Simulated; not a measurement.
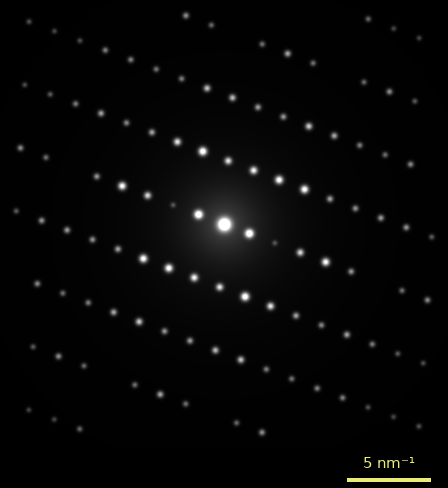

Simulated selected-area electron diffraction pattern (120 kV, kinematic approximation, thin crystal, B = 0.3 Å² for all atoms).

It belongs to MoS₂, space group R3m (No. 160), a = 3.16 Å, c = 18.33 Å (hexagonal axes). Structure: the input geometry of an electronic-structure calculation (not necessarily at equilibrium).

```
Mo S
1.0
     3.16000    0.00000    0.00000
    -1.58000    2.73664    0.00000
     0.00000    0.00000   18.33000
Mo S
3 6
Direct
  0.00000 0.00000 0.00000
  0.66667 0.33333 0.33333
  0.33333 0.66667 0.66667
  0.66667 0.33333 0.08333
  0.33333 0.66667 0.24967
  0.33333 0.66667 0.41667
  0.00000 0.00000 0.58300
  0.00000 0.00000 0.75000
  0.66667 0.33333 0.91633
```

Measure the pattern against the scale bar and name the zone.

The spots form an oblique net whose two shortest vectors correspond to d = 6.11 Å and 2.71 Å, 81.5° apart. They index as 0 0 3 and 0 -1 1, so the zone axis is [100] (or an equivalent direction of <100>).

Which reflections of this zone are missing, and why?

The lattice centring (R) removes all reflections that break −h + k + l = 3n; reflections such as 0 0 18, 0 3 -6, 0 3 6 are allowed by the space group alone, but for these atoms absent or too weak to see.

The run behind this (6 atoms in its input) took 24 s of wall time on 2 threads (processor not recorded). The program was a development build.
